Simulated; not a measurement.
# HBr: 7 runs along one coordinate

System: HBr (P1, 2 atoms in the cell).
Method: Kohn-Sham DFT of a periodic cell, PBEsol with D3(BJ), all-electron LAPW, scalar-relativistic, no spin polarisation.

The 7 runs differ only in the geometry, by an even scaling of the cell at fixed fractional positions. The structure derives from a Materials Project entry.

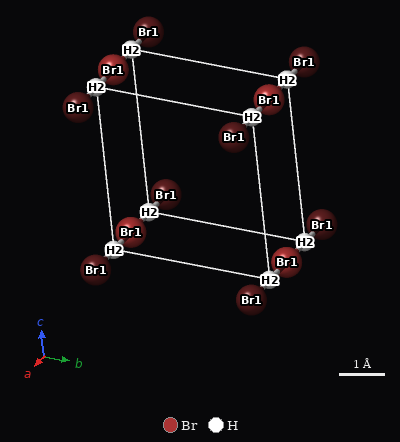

Figure 1. The structure of run 4 (ball-and-stick view of the cell of the calculation, seen slightly off an axis; neighbours outside the cell are drawn fainter; atoms are numbered from 1 in the order of the input).

## Input of run 4
```yaml
crystal:
  lattice:
    - [3.353776, 0.0, 0.0]
    - [1.6768880008, 4.0388150029, 0.0]
    - [1.6768879992, -1.0e-10, 4.2543999984]
  atoms:
    - { symbol: Br, position: [0.510626, 0.996385, 0.990924] }
    - { symbol: H, position: [0.0074, 0.998378, 0.998954] }
kpoints:
  mp_grid: { grid: [9, 7, 6] }
scf:
  occupations: { method: fermi_dirac, width: 0.1 }
hamiltonian:
  xc: pbesol
  dispersion: d3bj
  pseudopotentials: { kind: all_electron, lapw: { basis_error: 0.001 } }
output:
  forces: true
  stress: true
  eigenvalues: true
```

Command:
```bash
dft run input.yaml --threads 1 --pin off --max-ram 3072MiB --backend cpu --events-out ev --progress --plain --runs-dir out
```

Run 2 differs from it as follows:
```diff
-    - [3.353776, 0.0, 0.0]
-    - [1.6768880008, 4.0388150029, 0.0]
-    - [1.6768879992, -1.0e-10, 4.2543999984]
+    - [3.3084491463, 0.0, 0.0]
+    - [1.6542245739, 3.9842297305, 0.0]
+    - [1.6542245724, -1.0e-10, 4.196901058]
```

## Results, with one run withheld

| run | volume per atom (Å³) | free energy per atom, from the lowest run given (meV) | pressure (GPa) | gap on the mesh (eV) |
| --- | --- | --- | --- | --- |
| 1 | 27.085 | 1.10 | 0.64 | 1.72 |
| 2 | 27.661 | ? | ? | ? |
| 3 | 28.237 | 0.00 | −0.30 | 1.60 |
| 4 | 28.814 | 1.81 | −0.70 | 1.54 |
| 5 | 29.390 | 5.00 | −1.06 | 1.49 |
| 6 | 29.966 | 9.41 | −1.39 | 1.43 |
| 7 | 30.542 | 14.94 | −1.68 | 1.38 |

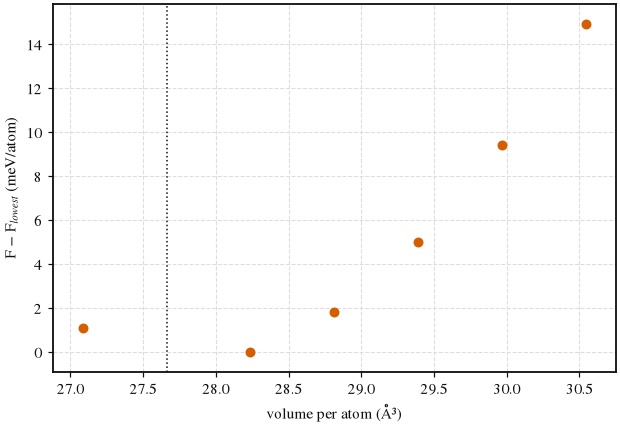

Figure 2. Free energy per atom of the runs given; the dotted line marks run 2.

Fit the runs given and predict run 2.

A cubic polynomial in V^(−2/3) (the Birch–Murnaghan form), fitted to the 6 runs given, misses them by under 0.01 meV per atom. With x = V^(−2/3) − 0.10602 Å⁻², it reads F = 2.5364 − 2050.7 x + 3.6082e+05 x² + 86472 x³ (meV per atom). At run 2 it gives −0.29 meV per atom, and the run itself gives −0.29. The slope of the fit gives a pressure −dF/dV of 0.15 GPa there, and the run prints 0.15 GPa. The fit has its minimum at 27.842 Å³ per atom, where V d²F/dV² gives 21.9 GPa. Cell shape and fractional positions are held, so this is the stiffness under even scaling; the relaxed bulk modulus wasn't computed and can be far lower in a crystal of layers, chains or molecules like this one. The gap on the mesh goes, without turning, from 1.72 eV in run 1 to 1.38 eV in run 7; run 2 has 1.66 eV. These are gaps of this functional on this mesh, which can miss the band edges; they aren't the measured gap.

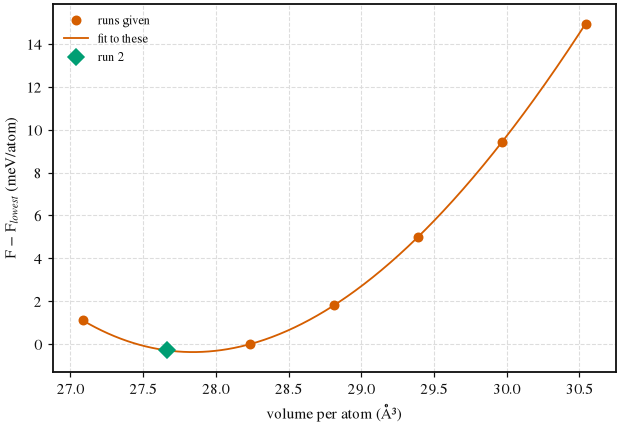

Figure 3. The fit and the withheld run.

## Output, shortened to warnings, some set-up lines, iterations and results (run 2)
```
Basis set: ecut = 387.6461736657315 eV, 961 PW (Γ), exchange–correlation at level 2
Symmetry: 1 space group operations
k-points: 190 of 378 (time reversal used)
Initial density: superposition of atomic densities (chi_scale 0.1, normalization cell, long waves kept (reshape's long-wave potential 0.04 eV rms))
[...]
SCF iter   1: F=—  HF=-70894.187779 eV  |F-HF|=—  |Δ(HF+E_count)|=         —  Δρ=1.28e-2  dr2=1.13e-1  ethr=4.36e-4  ⟨swp⟩=2.1  Hψ=20358  notcnv=0
SCF iter   2: F=—  HF=-70894.159798 eV  |F-HF|=—  |Δ(HF+E_count)|=   2.80e-2  Δρ=5.22e-3  dr2=1.14e-2  ethr=4.34e-4  ⟨swp⟩=2.9  Hψ=9355  notcnv=0
SCF iter   3: F=—  HF=-70894.160810 eV  |F-HF|=—  |Δ(HF+E_count)|=   1.01e-3  Δρ=1.49e-3  dr2=1.01e-3  ethr=3.93e-6  ⟨swp⟩=2.0  Hψ=15196  notcnv=0
SCF iter   4: F=—  HF=-70894.161759 eV  |F-HF|=—  |Δ(HF+E_count)|=         —  Δρ=3.22e-4  dr2=3.28e-5  ethr=3.90e-6  ⟨swp⟩=3.0  Hψ=8867  notcnv=0
SCF iter   5: F=—  HF=-70894.161730 eV  |F-HF|=—  |Δ(HF+E_count)|=   2.86e-5  Δρ=8.65e-5  dr2=2.96e-6  ethr=1.26e-7  ⟨swp⟩=3.0  Hψ=8810  notcnv=0
SCF iter   6: F=—  HF=-70894.161730 eV  |F-HF|=—  |Δ(HF+E_count)|=   4.56e-7  Δρ=9.14e-6  dr2=3.32e-8  ethr=1.14e-8  ⟨swp⟩=3.0  Hψ=9012  notcnv=0
SCF iter   7: F=-70894.161730 eV  HF=-70894.161730 eV  |F-HF|=1.05e-9  |Δ(HF+E_count)|=   1.09e-7  Δρ=2.54e-6  dr2=2.06e-9  ethr=1.28e-10  ⟨swp⟩=3.0  Hψ=8976  notcnv=0
SCF 1 converged in 7 iterations: F = -70894.161730 eV  dr2 = 2.06e-9
SCF converged after 7 iterations
Free energy (F): -70894.161730 eV
Harris-Foulkes:  -70894.161730 eV  (|F-HF|=1.05e-9)
Internal energy: -70894.161617 eV  (E = F + TS)
E sigma→0 (E₀):  -70894.161673 eV
Entropy (-TS):   -0.000113 eV (-0.057 meV/atom)
Fermi energy:    0.009697 eV
--- Per-component energies (eV) ---
  E_band       = -2105.982197
  E_kinetic    = 72668.183197
  E_xc         = -2472.192195
  E_electrostatic = -141090.011163  (all electrons and nuclei)
  E_disp       = -0.141456  (pairwise vdW)
  E_smearing   = -0.000113  (= −TS)
  E_closure    = 0.000000  (closes the sum)
  E_atoms      = -70888.873567  (free atoms, spherical and without spin; not in F)
  Σ components = -70894.161730   (vs F -70894.161730, Δ=0.00e0)
  Basis errors (estimates in eV, not in F): energy 5.5e-4 per atom: plane waves 5.2e-4 (3.5e-4 summed), levels above the bands 3.9e-45, relativity 4.7e-9, radial functions 3.5e-5, core shells 5.1e-9; eigenvalues (radial functions only) 8.7e-5; not estimated: angular momenta, meshes, grids; target …
--- Forces (eV/Å), atoms counted from 1 ---
  atom   1  Br    -0.09099730    -0.02850343    -0.12018341
  atom   2  H      0.09099962     0.02850291     0.12018069
  max |Σ_I F_I| component: 2.71e-6 eV/Å
--- Stress (GPa, compression-positive) ---
        1.552400       0.002154       0.009005
        0.002154      -0.525604       0.002796
        0.009005       0.002796      -0.589855
  P = ⅓ Tr σ = 0.1456 GPa (1.456 kbar)
```

Time and hardware: 7 timed runs behind this (PBEsol+D3(BJ) single point; inputs of 2 atoms) needed 78 to 86 s of wall time each (median 79 s), on one thread of Intel Xeon at 2.7 GHz. The hosts were shared with other jobs. The program was a development build.
